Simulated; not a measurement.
## Geometry relaxation, with input and output: CrSn5S12 (charge −1) (part 2 of 2)

Continued. System: CrSn5S12 (defect cell, 18 atoms in the cell, total charge −1). Method: DFT PBE, scalar-relativistic, plane waves, PAW, spin-polarised; cutoff 420 eV, 2×2×2 k-mesh, Gaussian smearing of 0.01 eV, collinear spins. The structure derives from a Materials Project entry. It belongs to a series of runs on one base structure; here: Cr on a Sn site (a), charge -1, atoms relaxed at the host's cell, started again with a moment of 1 μB.

Geometry of the input (Å; fractional positions):
```
3.7031  -6.4140  0.0000
-3.7031  0.0000  6.8277
-5.5547  -3.2070  -6.8277
Cr 0.6667  0.6667  0.6667
Sn 0.1667  0.6667  0.6667
Sn 0.8319  0.3386  0.3378
Sn 0.3371  0.3375  0.3369
Sn 0.5014  -0.0052  -0.0045
Sn -0.0038  -0.0041  -0.0035
S  0.4383  0.6984  0.4946
S  0.9112  0.6991  0.4952
S  0.5919  0.3639  0.1477
S  0.0908  0.3660  0.1522
S  0.2587  0.0359  0.8179
S  0.7532  0.0117  0.8074
S  0.7414  0.9694  0.1856
S  0.2425  0.9673  0.1812
S  0.8950  0.6349  0.8388
S  0.4222  0.6342  0.8381
S  0.5802  0.3216  0.5259
S  0.0746  0.2974  0.5155
```

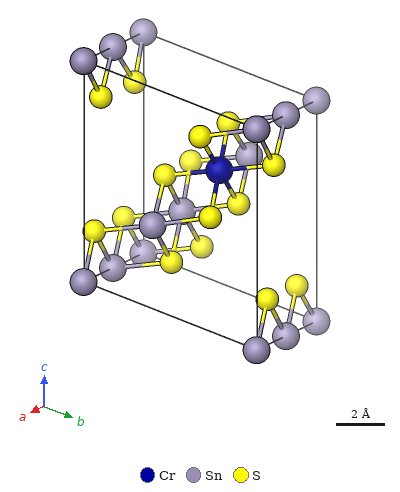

Figure 1. The geometry at step 2 of the log (ball-and-stick view of the cell of the calculation, seen slightly off an axis).

The program's output, continued
```
--- Per-component energies (eV) ---
  E_band       = -1240.227752
  E_kinetic    = 2557.082035
  E_local      = -14122.031433  (includes V_loc(G=0)·N_el)
  E_nonlocal   = 272.218099
  E_hartree    = 6937.280290
  E_xc         = -3211.199289
  E_vxc        = -1700.861479  (∫ρ·V_xc dr)
  E_paw        = -29110.782843  (= ΣΔE_a)
  E_vpaw       = -2121.204927  (= ΣTr[D̂ρ^β])
  E_aug_tail   = 0.000385  (compensation charges beyond the density's cutoff)
  E_ewald      = -7648.714649
  E_smearing   = -0.000000  (= −TS)
  E_closure    = 0.000000  (closes the sum)
  E_deformation_potential = -10.914140  (in the stress; not in F)
  Σ components = -44326.147405   (vs F -44326.147405, Δ=0.00e0)
--- Forces (eV/Å), atoms counted from 1 ---
  atom   1  Cr     0.00000000     0.00000000     0.00000000
  atom   2  Sn     0.00000000     0.00000000     0.00000000
  atom   3  Sn     0.01157924     0.00186253    -0.01026599
  atom   4  Sn     0.00939261     0.01002031    -0.00094212
  atom   5  Sn    -0.01157924    -0.00186253     0.01026599
  atom   6  Sn    -0.00939261    -0.01002031     0.00094212
  atom   7  S      0.00393817    -0.00003868     0.00579424
  atom   8  S      0.00394527     0.00284695     0.00593996
  atom   9  S     -0.00421251    -0.00376570     0.00139708
  atom  10  S     -0.00351688     0.00005409     0.00235153
  atom  11  S     -0.00108386    -0.00001345     0.00544611
  atom  12  S      0.00207357     0.00106167     0.00262084
  atom  13  S      0.00421251     0.00376570    -0.00139708
  atom  14  S      0.00351688    -0.00005409    -0.00235153
  atom  15  S     -0.00393817     0.00003868    -0.00579424
  atom  16  S     -0.00394527    -0.00284695    -0.00593996
  atom  17  S     -0.00207357    -0.00106167    -0.00262084
  atom  18  S      0.00108386     0.00001345    -0.00544611
  max |Σ_I F_I| component: 3.47e-18 eV/Å
--- Charged-cell corrections in eV (Makov–Payne, q = -1.000 e, ε = [16.679, 16.679, 3.659]) ---
  F (periodic)     = -44326.147405  (uncorrected; the corrections below are reported, never added to it)
  E_corr1          = +0.223721  (monopole, q²α_M/2ε̄L, of the cell on which ε is isotropic)
  F Makov-Payne    = -44325.923684  (F + E_corr1; no measured alignment; for a localised charge, not one spread in a band: unchecked)
  no potential alignment in this run, which stands beside a crystal: run the host's input off dft write-host-input, and read the two finished runs by dft place-levels (neither reads a slab, a wire or a sheet, whose cell leaves a vacuum)
--- Band table (eV; the first three rows and the last of 8) ---
  k-point 0 ↑: bands = ["-67.8156", "-39.1621", "-39.1615", "-39.1331", "-16.8473", "-16.8414", "-16.8407", "-16.8145", "-16.7995", "-16.7954", "-16.7884", "-16.7835", "-16.7673", "-16.7649", "-16.7640", "-16.7563", "-16.7501", "-16.7464", "-16.7381", "-16.7327", "-16.7293", "-16.7262", "-16.7240", "-16.7217", "-16.7193", "-16.7028", "-16.6658", "-16.6560", "-16.6444", "-8.8524", "-8.6353", "-8.0842", "-7.7419", "-7.4080", "-7.3289", "-7.1606", "-7.0917", "-6.9579", "-6.9444", "-6.8901", "-6.8468", "-2.7069", "-2.5360", "-2.1811", "-1.5737", "-1.0613", "0.0713", "0.1796", "0.2706", "0.5272", "0.6624", "1.0176", "1.2664", "1.4030", "1.4315", "1.5366", "1.7369", "1.8027", "1.9670", "2.0577", "2.1585", "2.2423", "2.5232", "2.6336", "2.7559", "3.1844", "3.2266", "3.2653", "3.3504", "3.4416", "3.5024", "3.5948", "3.6392", "3.6870", "3.7654", "3.8332", "3.9733", "4.0684", "4.1418", "4.2753", "5.9847", "6.2030", "6.4471", "6.6440", "6.6802", "6.8863", "6.9586", "8.9223", "9.0363", "9.1734", "9.3215", "9.3796", "9.5116", "9.7183", "10.0533", "10.0892", "10.1205"]
  k-point 1 ↑: bands = ["-67.8156", "-39.1621", "-39.1615", "-39.1331", "-16.8466", "-16.8410", "-16.8400", "-16.8160", "-16.8018", "-16.7956", "-16.7878", "-16.7808", "-16.7675", "-16.7649", "-16.7625", "-16.7566", "-16.7541", "-16.7464", "-16.7359", "-16.7341", "-16.7308", "-16.7257", "-16.7242", "-16.7213", "-16.7184", "-16.7024", "-16.6654", "-16.6559", "-16.6445", "-9.0297", "-8.1751", "-8.0659", "-7.9033", "-7.6187", "-7.4067", "-7.2369", "-6.9798", "-6.9548", "-6.9103", "-6.8843", "-6.8134", "-2.6522", "-2.3378", "-2.0206", "-1.8401", "-1.1704", "0.1238", "0.1986", "0.3338", "0.5640", "0.6732", "0.8449", "1.0591", "1.2545", "1.4263", "1.5264", "1.7129", "1.7342", "2.0196", "2.1234", "2.2800", "2.3666", "2.4485", "2.7391", "2.9506", "2.9598", "3.1342", "3.2177", "3.3203", "3.4265", "3.5635", "3.5943", "3.6665", "3.7065", "3.8432", "3.8964", "3.9617", "4.1323", "4.1812", "4.2460", "6.0887", "6.3687", "6.4937", "6.5250", "6.7750", "6.7900", "6.8182", "8.4658", "9.2021", "9.3095", "9.4429", "9.5346", "9.6508", "9.7229", "9.8465", "10.0032", "10.1095"]
  k-point 2 ↑: bands = ["-67.8156", "-39.1621", "-39.1615", "-39.1331", "-16.8466", "-16.8410", "-16.8400", "-16.8160", "-16.8018", "-16.7956", "-16.7878", "-16.7808", "-16.7675", "-16.7649", "-16.7625", "-16.7566", "-16.7541", "-16.7464", "-16.7359", "-16.7341", "-16.7308", "-16.7257", "-16.7242", "-16.7213", "-16.7183", "-16.7024", "-16.6654", "-16.6559", "-16.6445", "-9.0359", "-8.1753", "-8.0643", "-7.8862", "-7.6149", "-7.3935", "-7.2459", "-6.9899", "-6.9458", "-6.9223", "-6.8879", "-6.8220", "-2.6491", "-2.3283", "-2.0196", "-1.8261", "-1.2016", "0.0757", "0.2321", "0.3193", "0.5446", "0.6178", "0.8713", "1.0412", "1.3008", "1.4440", "1.5626", "1.7500", "1.8012", "2.0306", "2.1607", "2.2659", "2.3659", "2.4596", "2.7001", "2.9198", "2.9734", "3.1146", "3.1968", "3.3514", "3.4602", "3.5422", "3.5746", "3.5847", "3.7090", "3.7981", "3.9422", "3.9907", "4.1281", "4.1551", "4.2896", "6.0926", "6.3473", "6.4449", "6.5363", "6.7055", "6.8093", "6.8410", "8.4699", "9.0503", "9.2644", "9.2908", "9.4246", "9.5707", "9.8320", "10.0908", "10.1314", "10.1990"]
  k-point 3 ↓: bands = ["-64.9738", "-36.3784", "-36.3744", "-36.3142", "-16.8425", "-16.8359", "-16.8330", "-16.8069", "-16.7941", "-16.7894", "-16.7818", "-16.7766", "-16.7616", "-16.7589", "-16.7582", "-16.7501", "-16.7442", "-16.7404", "-16.7315", "-16.7266", "-16.7231", "-16.7203", "-16.7176", "-16.7153", "-16.7117", "-16.6887", "-16.6568", "-16.6448", "-16.6320", "-8.8528", "-8.6152", "-8.0541", "-7.7421", "-7.3932", "-7.2971", "-7.1686", "-7.1237", "-6.9839", "-6.9528", "-6.8985", "-6.8650", "-2.6873", "-2.5037", "-2.1387", "-1.5303", "-1.0824", "0.0738", "0.1662", "0.3311", "0.5856", "0.7504", "1.1489", "1.3501", "1.4698", "1.5835", "1.7380", "1.8276", "1.9327", "2.0015", "2.1048", "2.2722", "2.3556", "2.7426", "2.8111", "2.9076", "3.2641", "3.3001", "3.4420", "3.4446", "3.4842", "3.5123", "3.6090", "3.6787", "3.7084", "3.7567", "3.8559", "4.0137", "5.5633", "5.7845", "6.3062", "6.3961", "6.7101", "7.1542", "7.3012", "7.3830", "7.7280", "7.7527", "8.8812", "8.9585", "9.1678", "9.2512", "9.4063", "9.5426", "9.8122", "10.1390", "10.2277", "10.2331"]
--- Relaxed structure (2 steps of the walk, 2 accepted, 0 SCFs on fresh bases) ---
  F+E_penalty+E_count = -44326.14740498 eV   max|allowed force component| = 1.158e-2 eV/Å
  atoms:
    - { symbol: Cr, position: [0.6666666666666667, 0.6666666666666667, 0.6666666666666667] }
    - { symbol: Sn, position: [0.16666666666666674, 0.6666666666666667, 0.6666666666666667] }
    - { symbol: Sn, position: [0.8318983262166668, 0.3385707469166667, 0.3378287266666668] }
    - { symbol: Sn, position: [0.3371409144666668, 0.33745676611666675, 0.33686683246666677] }
    - { symbol: Sn, position: [0.5014350071166668, -0.005237413583333323, -0.004495393333333263] }
    - { symbol: Sn, position: [-0.0038075811333332975, -0.004123432783333357, -0.003533499133333297] }
    - { symbol: S, position: [0.4383184245166668, 0.6984439267166669, 0.49457018946666675] }
    - { symbol: S, position: [0.9111637086666668, 0.6991164173666667, 0.4952130943166669] }
    - { symbol: S, position: [0.5919462016166669, 0.3639038185166668, 0.14772339731666678] }
    - { symbol: S, position: [0.09078557351666669, 0.36603790061666674, 0.15215159081666668] }
    - { symbol: S, position: [0.25869311611666673, 0.035929101616666737, 0.8178538900166669] }
    - { symbol: S, position: [0.7531618281166669, 0.011697167966666644, 0.8073890369166667] }
    - { symbol: S, position: [0.7413871317166669, 0.9694295148166667, 0.1856099360166667] }
    - { symbol: S, position: [0.2425477598166667, 0.9672954327166667, 0.18118174251666674] }
    - { symbol: S, position: [0.8950149088166669, 0.6348894066166667, 0.8387631438666666] }
    - { symbol: S, position: [0.4221696246666668, 0.6342169159666667, 0.8381202390166668] }
    - { symbol: S, position: [0.5801715052166668, 0.3216361653666667, 0.5259442964166667] }
    - { symbol: S, position: [0.0746402172166667, 0.29740423171666674, 0.5154794433166667] }
--- Löwdin populations: 18 sites ---
  site symbol       q [e]    m [muB]
     0     Cr     13.2708     2.9596
     1     Sn     13.2311     0.0512
     2     Sn     13.2283     0.0248
     3     Sn     13.2277     0.0257
     4     Sn     13.2283     0.0248
     5     Sn     13.2277     0.0257
     6      S      6.4033    -0.0607
     7      S      6.4023    -0.0606
     8      S      6.3756     0.0375
     9      S      6.3796     0.0053
    10      S      6.3746     0.0666
    11      S      6.3965    -0.0648
    12      S      6.3756     0.0375
    13      S      6.3796     0.0053
    14      S      6.4033    -0.0607
    15      S      6.4023    -0.0606
    16      S      6.3965    -0.0648
    17      S      6.3746     0.0666
  spilling = 0.005874 (of n_electrons = 157.000000)
```

File populations.tsv
```
# site	symbol	l	j	q_up	q_dn
# orbitals = lowdin
# n_electrons = 157.000000
# spilling = 0.005874
0	Cr	0_3S	-	0.997413	0.997665
0	Cr	0_4S	-	0.277044	0.246494
0	Cr	1_3P	-	2.998294	2.998697
0	Cr	2_3D	-	3.842452	0.912789
1	Sn	0_5S	-	0.652263	0.620361
1	Sn	1_5P	-	0.989806	0.970514
1	Sn	2_4D	-	4.999103	4.999070
2	Sn	0_5S	-	0.637462	0.619922
2	Sn	1_5P	-	0.990041	0.982810
2	Sn	2_4D	-	4.999080	4.999010
3	Sn	0_5S	-	0.639875	0.621607
3	Sn	1_5P	-	0.987777	0.980352
3	Sn	2_4D	-	4.999079	4.999029
4	Sn	0_5S	-	0.637462	0.619922
4	Sn	1_5P	-	0.990041	0.982810
4	Sn	2_4D	-	4.999080	4.999010
5	Sn	0_5S	-	0.639875	0.621607
5	Sn	1_5P	-	0.987777	0.980352
5	Sn	2_4D	-	4.999079	4.999029
6	S	0_3S	-	0.898680	0.897047
6	S	1_3P	-	2.272601	2.334957
7	S	0_3S	-	0.898395	0.896777
7	S	1_3P	-	2.272442	2.334704
8	S	0_3S	-	0.899395	0.899099
8	S	1_3P	-	2.307126	2.269936
9	S	0_3S	-	0.899695	0.899834
9	S	1_3P	-	2.292747	2.287331
10	S	0_3S	-	0.898967	0.898258
10	S	1_3P	-	2.321606	2.255741
11	S	0_3S	-	0.898189	0.896450
11	S	1_3P	-	2.267699	2.334196
12	S	0_3S	-	0.899395	0.899099
12	S	1_3P	-	2.307126	2.269936
13	S	0_3S	-	0.899695	0.899834
13	S	1_3P	-	2.292747	2.287331
14	S	0_3S	-	0.898680	0.897047
14	S	1_3P	-	2.272601	2.334957
15	S	0_3S	-	0.898395	0.896777
15	S	1_3P	-	2.272442	2.334704
16	S	0_3S	-	0.898189	0.896450
16	S	1_3P	-	2.267699	2.334196
17	S	0_3S	-	0.898967	0.898258
17	S	1_3P	-	2.321606	2.255741
```

Trajectory as extended XYZ (Å, eV, eV/Å), 2 frames, from step=1 to step=2
```
18
Lattice="3.7031 -6.4140 0.0000 -3.7031 0.0000 6.8277 -5.5547 -3.2070 -6.8277" Properties=species:S:1:pos:R:3:forces:R:3 step=1 energy=-44326.14740
Cr   -3.7031   -6.4140    0.0000    0.0000   0.0000   0.0000
Sn   -5.5547   -3.2070    0.0000    0.0000   0.0000   0.0000
Sn   -0.0497   -6.4192    0.0051    0.0117   0.0021  -0.0101
Sn   -1.8724   -3.2428    0.0040    0.0095   0.0100  -0.0008
Sn    1.9012   -3.2018   -0.0051   -0.0117  -0.0021   0.0101
Sn    0.0208    0.0358   -0.0040   -0.0095  -0.0100   0.0008
S    -3.7105   -4.3975    1.3920    0.0039  -0.0002   0.0056
S    -1.9655   -7.4324    1.3922    0.0037   0.0029   0.0058
S     0.0239   -4.2705    1.4760   -0.0044  -0.0037   0.0013
S    -1.8644   -1.0702    1.4603   -0.0035   0.0000   0.0024
S    -3.7180   -4.2821   -5.3387   -0.0011   0.0002   0.0054
S    -1.7391   -7.4201   -5.4327    0.0025   0.0011   0.0026
S    -1.8755   -5.3505    5.3517    0.0044   0.0037  -0.0013
S    -3.6902   -2.1368    5.3673    0.0035   0.0000  -0.0024
S    -3.6958   -8.4305   -1.3920   -0.0039   0.0002  -0.0056
S    -5.4407   -5.3956   -1.3922   -0.0037  -0.0029  -0.0058
S    -1.9641   -5.4079   -1.3949   -0.0025  -0.0011  -0.0026
S    -3.6883   -2.1319   -1.4889    0.0011  -0.0002  -0.0054
18
Lattice="3.7031 -6.4140 0.0000 -3.7031 0.0000 6.8277 -5.5547 -3.2070 -6.8277" Properties=species:S:1:pos:R:3:forces:R:3 step=2 energy=-44326.14741
Cr   -3.7031   -6.4140    0.0000    0.0000   0.0000   0.0000
Sn   -5.5547   -3.2070    0.0000    0.0000   0.0000   0.0000
Sn   -0.0497   -6.4192    0.0051    0.0116   0.0019  -0.0103
Sn   -1.8724   -3.2428    0.0040    0.0094   0.0100  -0.0009
Sn    1.9012   -3.2018   -0.0051   -0.0116  -0.0019   0.0103
Sn    0.0208    0.0358   -0.0040   -0.0094  -0.0100   0.0009
S    -3.7105   -4.3975    1.3920    0.0039   0.0000   0.0058
S    -1.9655   -7.4324    1.3922    0.0039   0.0028   0.0059
S     0.0239   -4.2705    1.4760   -0.0042  -0.0038   0.0014
S    -1.8644   -1.0702    1.4603   -0.0035   0.0001   0.0024
S    -3.7180   -4.2821   -5.3387   -0.0011   0.0000   0.0054
S    -1.7391   -7.4201   -5.4327    0.0021   0.0011   0.0026
S    -1.8755   -5.3505    5.3517    0.0042   0.0038  -0.0014
S    -3.6902   -2.1368    5.3673    0.0035  -0.0001  -0.0024
S    -3.6958   -8.4305   -1.3920   -0.0039   0.0000  -0.0058
S    -5.4407   -5.3956   -1.3922   -0.0039  -0.0028  -0.0059
S    -1.9641   -5.4079   -1.3949   -0.0021  -0.0011  -0.0026
S    -3.6883   -2.1319   -1.4889    0.0011   0.0000  -0.0054
```

Key numbers

```csv
quantity,value
outcome,converged
electrons treated,157
free energy,−44326.1474 eV
Fermi energy,4.912 eV
gap on the k-point mesh,1.19 eV
net moment of the cell,3.00 μB
integrated absolute moment,3.73 μB
final volume,486.51 Å³
largest force (length of the vector) at the end,0.016 eV/Å
hardware,"4 threads of Intel Xeon @ 2.50GHz (Skylake/Cascade Lake), 189 GiB of memory available, shared host"
wall time,40 s (CPU time 2.4 min)
peak memory,1.4 GiB
```

The cell is charged and computed with a neutralising background, so its energy and pressure depend on the cell and aren't those of a real crystal. Semilocal DFT without U tends to delocalise the d electrons of such compounds and to underestimate the gap.
